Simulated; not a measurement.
**Zr15BO32 (charge −1): single-point calculation (part 1 of 2)**

System: Zr15BO32 (defect cell, 48 atoms in the cell, total charge −1).
Method: DFT PBE, scalar-relativistic, plane waves, PAW, spin-polarised.

The structure derives from an entry of the Crystallography Open Database.

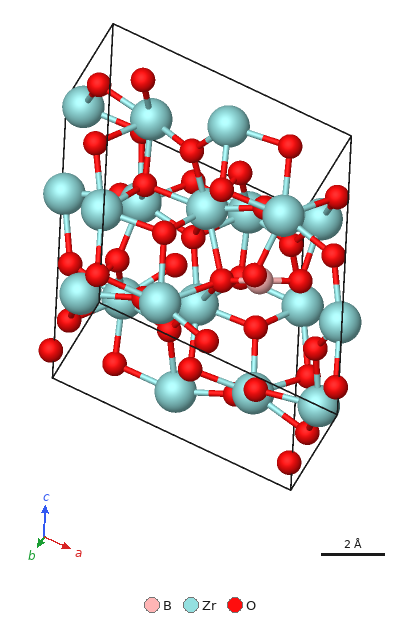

The structure (ball-and-stick view of the cell of the calculation, seen at an oblique angle). An atom can appear more than once, as a periodic image.

**Results in brief**

| quantity | value |
| --- | --- |
| outcome | converged |
| electrons treated | 376 |
| free energy | −81137.3764 eV |
| Fermi energy | 12.783 eV |
| gap on the k-point mesh | 3.48 eV |
| net moment of the cell | 0.00 μB |
| integrated absolute moment | 0.00 μB |
| largest force (length of the vector) | 1.340 eV/Å |
| hardware | 4 threads of Intel Xeon (Granite Rapids), 32 GiB of memory available, shared host |
| wall time | 1.9 min (CPU time 7.3 min) |
| peak memory | 3.6 GiB |

**Remarks**

The program warns: starting moments were lost or changed. The cell is charged and computed with a neutralising background, so its energy and pressure depend on the cell and aren't those of a real crystal.

**Input file**
```yaml
crystal:
  lattice:
    - [-5.26, 5.068, 5.077]
    - [5.26, -5.068, 5.077]
    - [5.26, 5.068, -5.077]
  atoms:
    - { symbol: B, position: [0.7124463184, 0.3344053831, 0.4559445145], spin: 0.2 }
    - { symbol: Zr, position: [0.2484283973, 0.8688021551, 0.3498596569] }
    - { symbol: Zr, position: [0.2390971429, 0.3585830949, 0.8508625205] }
    - { symbol: Zr, position: [0.7457737222, 0.860044168, 0.8563103167] }
    - { symbol: Zr, position: [0.2759082469, 0.1487224337, 0.1494423777] }
    - { symbol: Zr, position: [0.7625474875, 0.6381289138, 0.1543945344] }
    - { symbol: Zr, position: [0.7623517379, 0.1368022098, 0.6553098095] }
    - { symbol: Zr, position: [0.2610620446, 0.6369530008, 0.6369080632] }
    - { symbol: Zr, position: [0.0128002137, 0.1136190084, 0.3670615916] }
    - { symbol: Zr, position: [0.5131875207, 0.6192591617, 0.3667038675] }
    - { symbol: Zr, position: [0.5151743905, 0.1150897088, 0.8700087545] }
    - { symbol: Zr, position: [0.0020208032, 0.6073383508, 0.8668056408] }
    - { symbol: Zr, position: [0.9912814381, 0.3925866177, 0.1342088196] }
    - { symbol: Zr, position: [0.4895315199, 0.893678292, 0.1195210331] }
    - { symbol: Zr, position: [0.4927308993, 0.3917190682, 0.6396554686] }
    - { symbol: Zr, position: [0.9918534437, 0.8910833715, 0.6275782607] }
    - { symbol: O, position: [0.9455167826, 0.2792451785, 0.2908939238], spin: 0.16 }
    - { symbol: O, position: [0.4302369793, 0.7806926581, 0.2858122563] }
    - { symbol: O, position: [0.3929387552, 0.247982549, 0.7694272415] }
    - { symbol: O, position: [0.9085002104, 0.7574981757, 0.777900995], spin: 0.06 }
    - { symbol: O, position: [0.2486889667, 0.3817661944, 0.2187863502] }
    - { symbol: O, position: [0.7334916399, 0.8936946516, 0.2080069915] }
    - { symbol: O, position: [0.724689284, 0.3711656386, 0.732664895] }
    - { symbol: O, position: [0.2156999724, 0.8590850821, 0.7050024075] }
    - { symbol: O, position: [0.9905537786, 0.0160084635, 0.0994383257], spin: 0.11 }
    - { symbol: O, position: [0.4781709134, 0.5181167715, 0.0933002662] }
    - { symbol: O, position: [0.4818330141, 0.0112232978, 0.6015297077] }
    - { symbol: O, position: [0.9022225671, 0.4639286169, 0.5656885063], spin: 0.1 }
    - { symbol: O, position: [0.6585487732, 0.1492924044, 0.40414511], spin: 0.2 }
    - { symbol: O, position: [0.1777018191, 0.6359877936, 0.3947492129] }
    - { symbol: O, position: [0.1564255144, 0.1267243881, 0.8953354918] }
    - { symbol: O, position: [0.661980134, 0.6294056898, 0.9015362667] }
    - { symbol: O, position: [0.7276129657, 0.380590485, 0.0835141856], spin: 0.07 }
    - { symbol: O, position: [0.2316972784, 0.8859603817, 0.1129023324] }
    - { symbol: O, position: [0.2314492471, 0.3867776569, 0.62001157] }
    - { symbol: O, position: [0.7312665627, 0.8860213649, 0.6237992671] }
    - { symbol: O, position: [0.564764165, 0.3718832485, 0.4068166776], spin: 0.2 }
    - { symbol: O, position: [0.0267259422, 0.8714117779, 0.3843849519] }
    - { symbol: O, position: [0.0191932282, 0.3653778621, 0.8874340268] }
    - { symbol: O, position: [0.512689476, 0.8594876146, 0.8717123783] }
    - { symbol: O, position: [0.277918335, 0.143300917, 0.4006006873] }
    - { symbol: O, position: [0.7632427519, 0.6616753336, 0.3964805603] }
    - { symbol: O, position: [0.7737027693, 0.128971728, 0.9057080895] }
    - { symbol: O, position: [0.2521407923, 0.6333800168, 0.8851637148] }
    - { symbol: O, position: [0.4674478661, 0.1040411979, 0.0775415842] }
    - { symbol: O, position: [0.99015908, 0.6241575293, 0.1006294728] }
    - { symbol: O, position: [0.9723152056, 0.1140951694, 0.5905014506] }
    - { symbol: O, position: [0.4801320157, 0.6095317645, 0.5925321852] }
magnetization:
  spin_polarized: true
total_charge: -1
basis:
  ecutwfc: 420
  fft_grid_basis: typed
kpoints:
  mp_grid: { grid: [2, 2, 2] }
hamiltonian:
  xc: pbe
  pseudopotentials: { kind: paw }
scf:
  occupations: { method: gaussian, width: 0.05 }
output:
  forces: true
  stress: false
  eigenvalues: true
  bader: true
  write_density: true
  volumetric_format: npy
  populations: true
```

Run as:
```bash
dft run input.yaml --threads 4 --pin off --max-ram 10240MiB --backend cpu --events-out ev --progress --plain --runs-dir out
```

**Output**
```
Engine: dft, x86_64-unknown-linux-gnu
Pseudopotentials: kind: paw
Pseudopotential: B, paw, valence charge 3, recommended cutoff 420 eV (normal), B.paw
Pseudopotential: Zr, paw, valence charge 12, recommended cutoff 420 eV (normal), Zr.paw
Pseudopotential: O, paw, valence charge 6, recommended cutoff 420 eV (normal), O.paw
Functional definition: PBE
  parameter kappa = 0.804
  parameter beta = 0.06672455060314922
  exchange = pbe_x(kappa = kappa, mu = beta*pi^2/3)
  correlation = pbe_c(beta = beta)
Crystal: 48 atoms, lattice volume = 541.364 Å³
Basis set: ecut = 420 eV, 10541 PW (Γ), exchange–correlation on 120×120×120 points (8 copies of the dense FFT grid, shifted against one another)
Bands: 237, of which v1, the nominal top of the filled ones, is band 188 counted from 1 (187 counted from 0)
Symmetry: 1 space group operations
Space group: P1 (ITA 1), of the structure as read, at distance tolerance 8.2e-5 Å
Magnetic group: BNS 1.1 (UNI 1), of the structure as read, at distance tolerance 8.2e-5 Å
k-points: 8
Non-local potential: B, projectors of the file, l = 0: 2, l = 1: 2, l = 2: 1
Non-local potential: Zr, projectors of the file, l = 0: 3, l = 1: 2, l = 2: 2, l = 3: 2
Non-local potential: O, projectors of the file, l = 0: 2, l = 1: 2, l = 2: 1
PAW form: soft (Blöchl's): semilocal exchange-correlation on the pseudo side does not see the compensation charge
PAW one-centre angular grid: B, 110 points (default); XC on 64 Gauss nodes
PAW one-centre angular grid: Zr, 590 points (default); XC on 64 Gauss nodes
PAW one-centre angular grid: O, 110 points (default); XC on 64 Gauss nodes
Initial density: superposition of atomic densities (chi_scale 0.1, normalization cell, long waves kept (reshape's long-wave potential 0.23 eV rms))
Starting moments: Σ|m| = 1.1 μB on 8 of 48 sites
Initial wavefunctions: pseudopotential atomic-orbital guess
Functional: x = pbe(κ = 0.804, μ = 0.2195149727645171), c = pbe(β = 0.06672455060314922)
SCF iter   1: F=—  HF=-81123.399568 eV  |F-HF|=—  |Δ(HF+E_count)|=         —  Δρ=3.49e-2 (↑3.49e-2 ↓3.15e-2)  dr2=3.66e1  dr2_m=1.04e-1  M=0.000 μB ∫|m|=0.176 μB  β_m=0.30  ethr=3.10e-3  ⟨swp⟩=5.7  Hψ=14156  notcnv=0  defer=136
Mixer restart at iter 1: flushing history
preconditioner: auto → Resta (q_TF=auto, 2.567 Å⁻¹)  ε∞=6.2  [insulator: Δε(μ)=0.752 eV  Ē_g=11.229 eV  σ=0.050 eV  W_gap=1.00  n_scr=148 (ndim 8)  ℏωp=25.5 eV  f_vac=0.000  D(μ)=0.00/eV (n_scr^D=0)  ε∞_Penn≈6.2]
spin=Collinear: Resta preconditioning applied to the charge; magnetization (m = ρ↑ − ρ↓) channel mixes plain (no charge-response kernel on spin).
SCF iter   2: F=—  HF=-81122.137693 eV  |F-HF|=—  |Δ(HF+E_count)|=    1.26e0  Δρ=2.11e-2 (↑2.11e-2 ↓2.09e-2)  dr2=1.28e1  dr2_m=5.77e-2  M=0.000 μB ∫|m|=0.127 μB  β_m=0.47  ethr=3.10e-3  ⟨swp⟩=2.5  Hψ=5819  notcnv=0  defer=678
SCF iter   3: F=—  HF=-81133.945721 eV  |F-HF|=—  |Δ(HF+E_count)|=    1.18e1  Δρ=1.07e-2 (↑9.94e-3 ↓1.07e-2)  dr2=2.18e0  dr2_m=8.17e-3  M=0.000 μB ∫|m|=0.053 μB  β_m=0.65  ethr=3.10e-3  ⟨swp⟩=2.0  Hψ=6010  notcnv=0  defer=678
SCF iter   4: F=—  HF=-81137.295194 eV  |F-HF|=—  |Δ(HF+E_count)|=    3.35e0  Δρ=3.75e-3 (↑3.75e-3 ↓3.66e-3)  dr2=2.11e-1  dr2_m=4.68e-5  M=0.000 μB ∫|m|=0.010 μB  β_m=0.80  ethr=5.80e-4  ⟨swp⟩=2.0  Hψ=6516  notcnv=0  defer=684
SCF iter   5: F=—  HF=-81137.379015 eV  |F-HF|=—  |Δ(HF+E_count)|=   8.38e-2  Δρ=2.05e-3 (↑2.04e-3 ↓2.05e-3)  dr2=8.46e-2  dr2_m=2.06e-6  M=0.000 μB ∫|m|=0.002 μB  β_m=0.70  ethr=5.62e-5  ⟨swp⟩=2.0  Hψ=5940  notcnv=0  defer=684
SCF iter   6: F=—  HF=-81137.364285 eV  |F-HF|=—  |Δ(HF+E_count)|=   1.47e-2  Δρ=5.22e-4 (↑5.08e-4 ↓5.22e-4)  dr2=5.21e-3  dr2_m=5.21e-6  M=0.000 μB ∫|m|=0.001 μB  β_m=0.84  ethr=2.25e-5  ⟨swp⟩=2.0  Hψ=5840  notcnv=0  defer=684
SCF iter   7: F=—  HF=-81137.375613 eV  |F-HF|=—  |Δ(HF+E_count)|=   1.13e-2  Δρ=3.04e-4 (↑2.97e-4 ↓3.04e-4)  dr2=1.94e-3  dr2_m=2.26e-7  M=0.000 μB ∫|m|=0.000 μB  β_m=0.79  ethr=1.38e-6  ⟨swp⟩=2.0  Hψ=5840  notcnv=0  defer=684
SCF iter   8: F=—  HF=-81137.376371 eV  |F-HF|=—  |Δ(HF+E_count)|=   7.58e-4  Δρ=1.15e-4 (↑1.14e-4 ↓1.15e-4)  dr2=3.31e-4  dr2_m=2.28e-8  M=0.000 μB ∫|m|=0.000 μB  β_m=0.78  ethr=5.17e-7  ⟨swp⟩=2.0  Hψ=5840  notcnv=0  defer=684
SCF iter   9: F=—  HF=-81137.376406 eV  |F-HF|=—  |Δ(HF+E_count)|=   3.52e-5  Δρ=3.99e-5 (↑3.99e-5 ↓3.95e-5)  dr2=3.70e-5  dr2_m=6.75e-9  M=0.000 μB ∫|m|=0.000 μB  β_m=0.84  ethr=8.81e-8  ⟨swp⟩=2.0  Hψ=5460  notcnv=0  defer=684
SCF iter  10: F=—  HF=-81137.376423 eV  |F-HF|=—  |Δ(HF+E_count)|=   1.72e-5  Δρ=2.78e-5 (↑2.78e-5 ↓2.77e-5)  dr2=1.21e-5  dr2_m=5.38e-10  M=0.000 μB ∫|m|=0.000 μB  β_m=0.75  ethr=9.84e-9  ⟨swp⟩=2.0  Hψ=5840  notcnv=0  defer=684
SCF iter  11: F=—  HF=-81137.376426 eV  |F-HF|=—  |Δ(HF+E_count)|=   2.62e-6  Δρ=9.44e-6 (↑9.04e-6 ↓9.44e-6)  dr2=2.07e-6  dr2_m=9.65e-10  M=0.000 μB ∫|m|=0.000 μB  β_m=0.76  ethr=3.22e-9  ⟨swp⟩=2.0  Hψ=5840  notcnv=0  defer=684
SCF iter  12: F=—  HF=-81137.376427 eV  |F-HF|=—  |Δ(HF+E_count)|=   1.22e-6  Δρ=3.36e-6 (↑3.33e-6 ↓3.36e-6)  dr2=3.18e-7  dr2_m=9.52e-11  M=0.000 μB ∫|m|=0.000 μB  β_m=0.86  ethr=5.50e-10  ⟨swp⟩=2.0  Hψ=5840  notcnv=0  defer=684
SCF iter  13: F=—  HF=-81137.376427 eV  |F-HF|=—  |Δ(HF+E_count)|=   2.56e-7  Δρ=2.50e-6 (↑2.50e-6 ↓2.50e-6)  dr2=1.29e-7  dr2_m=4.12e-13  M=0.000 μB ∫|m|=0.000 μB  β_m=0.75  ethr=8.46e-11  ⟨swp⟩=2.0  Hψ=5827  notcnv=0  defer=684
SCF iter  14: F=-81137.376427 eV  HF=-81137.376427 eV  |F-HF|=1.25e-8  |Δ(HF+E_count)|=   4.41e-9  Δρ=1.21e-6 (↑1.21e-6 ↓1.21e-6)  dr2=2.84e-8  dr2_m=1.70e-12  M=0.000 μB ∫|m|=0.000 μB  ethr=2.66e-11  ⟨swp⟩=12.0  Hψ=15837  notcnv=0
SCF 1 converged in 14 iterations: F = -81137.376427 eV  dr2 = 2.84e-8
  greatest PAW one-centre occupation: 0.995 electrons in one spin orbital (limit 2), on the Zr atom at site 9 (counted from 0), in its partial waves of l = 0
```

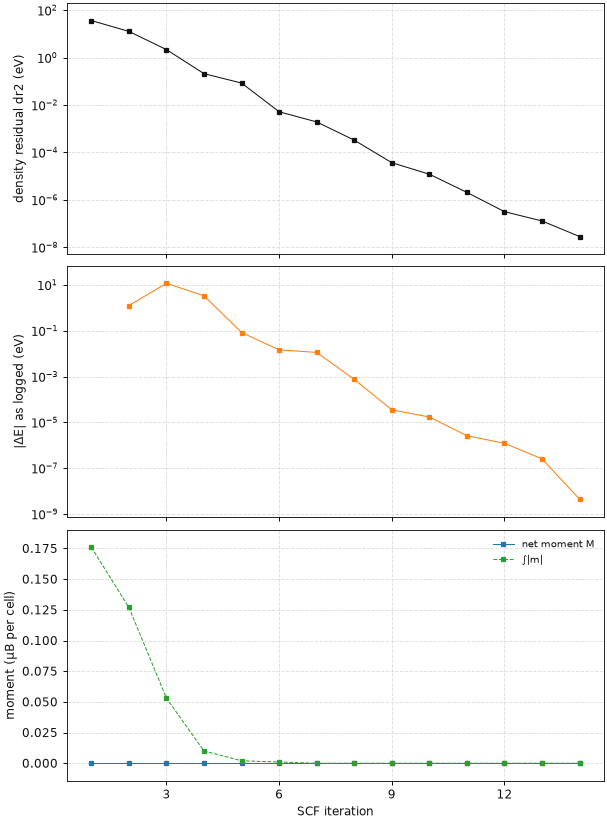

Convergence of the self-consistent field: density residual dr2, size of the energy change and magnetic moment against the SCF iteration. The residual falls at every step. The net moment stays at 0.0 μB per cell, and ∫|m| falls to zero.

```
WARN: the starting moments were not kept: the SCF closed with an absolute magnetisation of 1.3e-6 μB, where they sum to 1.1 μB in size (8 sites). That is at most 0.1 of that sum. Measured as dr2_m measures the in/out step, that magnetisation stands 1.0e-13 eV from none, at or under the dr2_threshold of 1.0e-7 eV: it is no larger than a step whose dr2_m would equal this threshold. The system may hold no moment; this SCF shows only that its start led to no more than that. To try another start: raise the starting moments (crystal.atoms[].spin, magnetization.per_species, magnetization.initial_magnetization, or on a non-collinear deck that types none of these the spinor_matrix: blocks that start its atoms; where the total moment is fixed, keep their sum and leave initial_magnetization as it is; typed ones take the place of any that the run laid by itself, positive ones on a crystal's lanthanoids without a Hubbard term where scf.initial_density.shell_occupations: [] is typed) or, if the notice of its spin-set hold's release reads "site moments contracting" or "site moments show no strong build", lengthen the hold (scf.mixing.spin_hold: { on: { confirm: 4 } }). Each may lead to a state that holds a moment. A second SCF, from the converged charge density, with the starting moments and any scf.initial_density.shell_occupations laid on it anew, would have followed, and was not run: the deck does not ask for one (magnetization.retry_lost_moments is false, the default). To let it run, set magnetization.retry_lost_moments: true and run the deck again, where that key's refused combinations let it; where memory then withholds it, that run's warning says so.
SCF converged after 14 iterations
Magnetization: 0.0000 μB (188.0000 up, 188.0000 down)
Absolute magnetization: 0.0000 μB (∫|ρ↑−ρ↓|, with the PAW one-centre terms)
Spin contamination: 0.0000 ħ² per cell (⟨S²⟩ above its minimum at these occupations)
Per-site moments (μB) at R_I (Å): [(8.928014476843047e-10, 0.5748330209808538), (3.265183193598631e-9, 0.8380328728743915), (3.834652159764085e-9, 0.8276300461393318), (-8.307730225099068e-9, 0.8382260426138853), (-9.299537419504037e-9, 0.8434294181865504), (-2.8409645028800943e-9, 0.8493932263248805), (-7.477066098116845e-9, 0.85250069131732), (1.7729003690918903e-9, 0.8305306874155636), (-1.8709621235302753e-8, 0.8165349578357702), (-1.941801571717283e-10, 0.8354290366379906), (-1.9488570174704298e-9, 0.8481727567272311), (-8.202997864208957e-9, 0.8301251835194087), (-1.3413294063462615e-8, 0.8334068789706253), (-2.5838880990680947e-9, 0.8383228353558333), (-2.6315093611738832e-9, 0.8384576545341476), (2.280631845505243e-10, 0.8322891174966432), (1.2379402976809213e-7, 0.8165349578357702), (-9.041968608557068e-9, 0.8364505412321307), (-7.971704427106805e-9, 0.8483523455468289), (4.066889237066274e-8, 0.8301251835194087), (-1.2485593369806256e-8, 0.867415937584812), (-9.878821345460086e-9, 0.8383228353558333), (-1.6331918690507225e-8, 0.8384576545341476), (-8.278332149146837e-9, 0.8322891174966432), (6.864373416468358e-8, 0.8382260426138853), (-6.705808207313778e-9, 0.8276300461393318), (-7.400947398141064e-9, 0.8380328728743915), (3.241854245195356e-8, 0.5748330209808538), (7.436904475765926e-8, 0.582209207463634), (-9.430119122650613e-9, 0.8305306874155636), (-1.003890106708919e-8, 0.8434294181865504), (-1.0918301757217017e-8, 0.8554203250566561), (4.949779375974066e-8, 0.8493932263248805), (-1.4052854565613376e-8, 0.8728637729087904), (-1.3296034572069912e-8, 0.8659463103175965), (-1.1681936402040828e-8, 0.85250069131732), (8.645923275399142e-8, 0.5859800954118172), (-1.3552571133944299e-8, 0.8688721453067785), (-1.4659868024141029e-8, 0.8704642791869326), (-1.2382354149682928e-8, 0.8688286484910772), (-1.272994751277889e-8, 0.8688398077041364), (1.2838088145128968e-11, 0.8354290366379906), (-1.3341993005441767e-8, 0.8833988947787743), (-1.2096219602597465e-8, 0.8646453866533107), (-3.964548040924165e-9, 0.8481727567272311), (-1.7160714251453548e-8, 0.859107859268472), (-1.2582909524075299e-8, 0.8826369116111742), (-1.2120392798323475e-8, 0.8798067334521703)]
Free energy (F): -81137.376427 eV
Harris-Foulkes:  -81137.376427 eV  (|F-HF|=1.25e-8)
Internal energy: -81137.376427 eV  (E = F + TS)
E sigma→0 (E₀):  -81137.376427 eV
Fermi energy:    12.783476 eV
--- Per-component energies (eV) ---
  E_band       = -1267.437416
  E_kinetic    = 10741.359168
  E_local      = -19274.343189  (includes V_loc(G=0)·N_el)
  E_nonlocal   = 2684.676012
  E_hartree    = 6445.317878
  E_xc         = -4867.228232
  E_vxc        = -5979.121470  (∫ρ·V_xc dr)
  E_paw        = -49433.637973  (= ΣΔE_a)
  E_vpaw       = -2330.719952  (= ΣTr[D̂ρ^β])
  E_aug_tail   = 0.079616  (compensation charges beyond the density's cutoff)
  E_ewald      = -27433.599708
  E_smearing   = -0.000000  (= −TS)
  E_closure    = 0.000000  (closes the sum)
  E_deformation_potential = -20.396822  (in the stress; not in F)
  Σ components = -81137.376427   (vs F -81137.376427, Δ=0.00e0)
--- Forces (eV/Å), atoms counted from 1 ---
  atom   1  B      0.07007619     0.57630837     0.73531891
  atom   2  Zr    -0.14451669    -0.18458712    -0.06631154
  atom   3  Zr     0.00469193    -0.04420048    -0.02866910
  atom   4  Zr     0.13749344     0.75548054     0.32967254
  atom   5  Zr     0.04208809    -0.13775077    -0.28765633
  atom   6  Zr    -0.34834600     0.16576879    -0.00441662
  atom   7  Zr     0.10719142    -0.17092360     0.21614338
  atom   8  Zr    -0.06051492    -0.41719944    -0.27178217
  atom   9  Zr     0.14936266    -1.16008968     0.65404306
  atom  10  Zr    -0.10166323     0.00584635    -0.11476195
  atom  11  Zr     0.29462770     0.28073804     0.07314532
  atom  12  Zr    -0.15079468    -0.62217831     0.14232380
  atom  13  Zr     0.33478982     0.43388930    -0.80527092
  atom  14  Zr     0.20649558    -0.09027405     0.20462289
  atom  15  Zr    -0.06691994     0.10948133     0.12898891
  atom  16  Zr    -0.07296082     0.29684989    -0.20625588
  atom  17  O     -0.30632125     0.20481365     0.19833377
  atom  18  O     -0.03498284     0.05081409    -0.04969731
  atom  19  O      0.00021881    -0.05998130    -0.02422760
  atom  20  O      0.13339900    -0.14025944     0.03069814
  atom  21  O     -0.02535322     0.12417168     0.23121948
  atom  22  O      0.00352950    -0.01565231    -0.16185990
  atom  23  O      0.04153217    -0.02502489    -0.21664589
  atom  24  O      0.01567008    -0.05200053     0.01826996
  atom  25  O     -0.32043974    -0.00939941    -0.11080176
  atom  26  O     -0.00220750    -0.05946518    -0.03531845
  atom  27  O     -0.02182450     0.00266538     0.00367183
  atom  28  O      0.28295318     0.18066839    -0.35775609
  atom  29  O     -0.11900898    -0.03328138    -0.36946100
  atom  30  O      0.08308191     0.03654344     0.19196678
  atom  31  O     -0.04663446    -0.09056655     0.11920952
  atom  32  O     -0.03942966    -0.08653723    -0.11179995
  atom  33  O      0.02265166    -0.22518429     0.02339609
  atom  34  O     -0.00976665     0.18780809     0.02718041
  atom  35  O      0.05201344     0.22438170     0.04420795
  atom  36  O     -0.02373101    -0.08264164     0.01846504
  atom  37  O      0.06099077    -0.14746236    -0.12830320
  atom  38  O     -0.01884635     0.09030499    -0.03224535
  atom  39  O     -0.10386640     0.04062833     0.01945098
  atom  40  O     -0.00536433    -0.02419471    -0.03281931
  atom  41  O     -0.00209519     0.12224090     0.04214993
  atom  42  O      0.06594290    -0.09550280     0.00330375
  atom  43  O     -0.12966612    -0.18373475    -0.00570738
  atom  44  O     -0.03032120     0.13311438     0.02920062
  atom  45  O     -0.07909701     0.02151753    -0.10110375
  atom  46  O      0.09058904     0.04276023     0.12073750
  atom  47  O      0.07426698     0.08921561    -0.08361483
  atom  48  O     -0.00897457    -0.01790794     0.00084566
  max |Σ_I F_I| component: 7.99e-5 eV/Å
--- Band table (eV; the first three rows and the last of 16) ---
```
